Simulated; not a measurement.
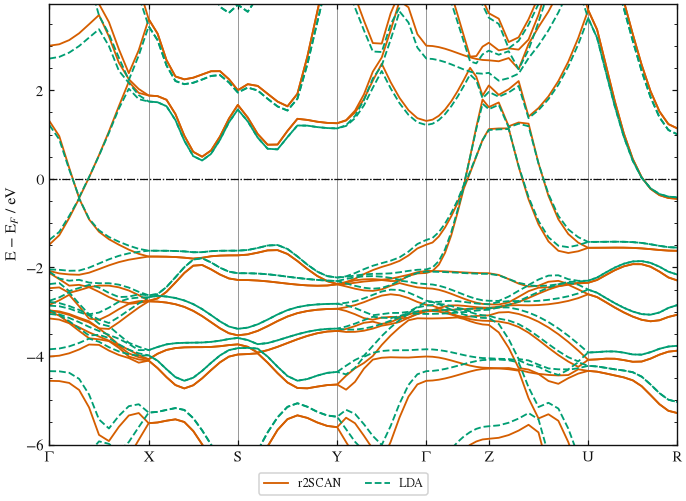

Band structures of NiSi, space group Pmmn (No. 59), 4 atoms in the cell (a = 2.94 Å, b = 3.28 Å, c = 4.68 Å, α = 90.00°, β = 90.00°, γ = 90.00°), by two methods on the same cell. Each is counted from its own Fermi level.

### What changes from one method to the other?

Both give a metal. Levels within 1 eV of the Fermi level in either run differ by 0.05 eV on average and by 0.14 eV at most (between S and Y). Filled levels 1 to 5 eV under it lie 0.12 eV higher on average in LDA than in r2SCAN.

Settings. r2SCAN: all-electron LAPW, collinear spin, ferromagnetic start that ends with little or no moment, no spin-orbit coupling, 9×8×6 k mesh, Fermi-Dirac smearing of 0.05 eV. LDA: all-electron LAPW, collinear spin, ferromagnetic start that ends with little or no moment, no spin-orbit coupling, 9×8×6 k mesh, Fermi-Dirac smearing of 0.05 eV.

In reduced coordinates of the cell that was run, X is (0.5, 0, 0), S is (0.5, 0.5, 0), Y is (0, 0.5, 0), Z is (0, 0, 0.5), U is (0.5, 0, 0.5) and R is (0.5, 0.5, 0.5). The cell is at 0 GPa in r2SCAN and −5 GPa in LDA. The cell is a database's computed one.

Wall time of the runs with 4 atoms in the input: LDA band structure, 25 s; r2SCAN band structure, 43 s. They ran on 4 threads of Intel Xeon Platinum 8488C (Sapphire Rapids). Each time covers all that its run computed. The hosts were shared, and the program was a development build.
